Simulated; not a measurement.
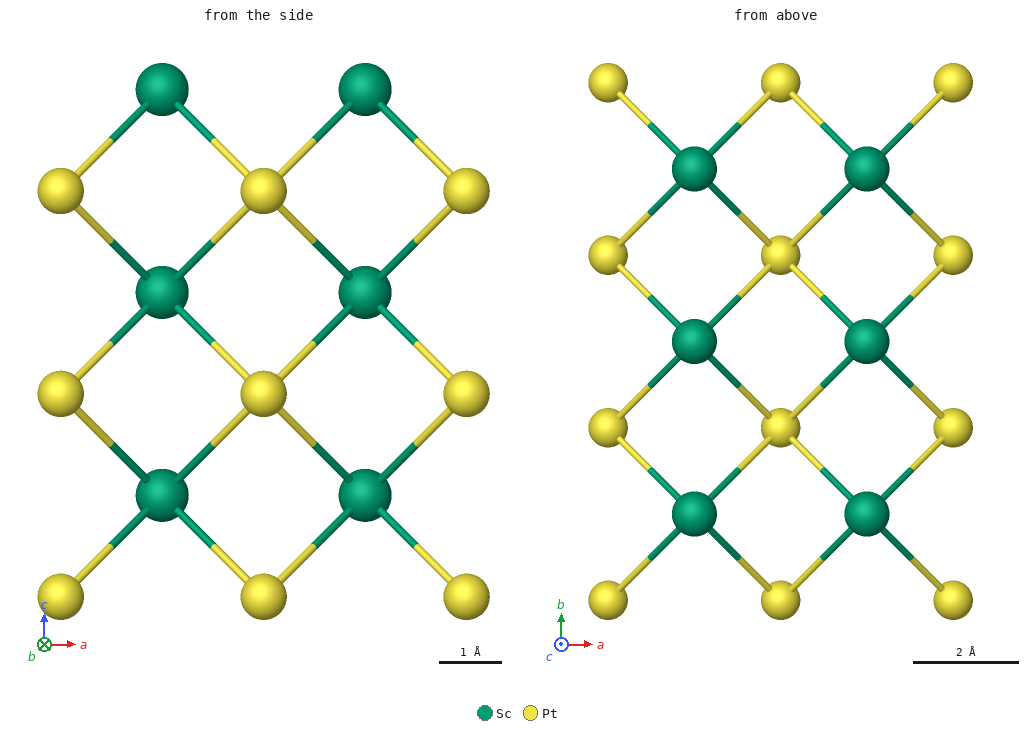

A ball-and-stick picture of a periodic slab, seen from the side and from above. The surface normal points up in side views; the vacuum is left out. 2×3 cells are drawn in the plane, with atoms at the edges repeated.

The cell holds 3 Sc, 3 Pt.

Question: Which atoms form the outer planes?

Answer: The top face ends in Sc, the bottom face in Pt. The faces differ, so the slab can carry a dipole.

Question: How far apart are the outermost atoms along the normal?

Answer: About 8 Å from the lowest to the highest atom.

Question: Write the layer sequence, upper face first.

Answer: Six planes: Sc / Pt / Sc / Pt / Sc / Pt.

The cell started as a structure as deposited in the Crystallography Open Database. The crystal was then opened or pressed together across a cut. It went into a calculation with the program.

At this level of theory the run's own cell isn't at rest (forces up to 1.7 eV/Å), so its distances can differ from those at equilibrium, the more so the softer the solid.

Cost: the PBE single point behind this (6 atoms in its input) needed 68 s of wall time on 2 threads of AMD EPYC 7B13 (Zen 3), with a peak memory of 1.4 GiB. The host was shared, and the program was a development build.
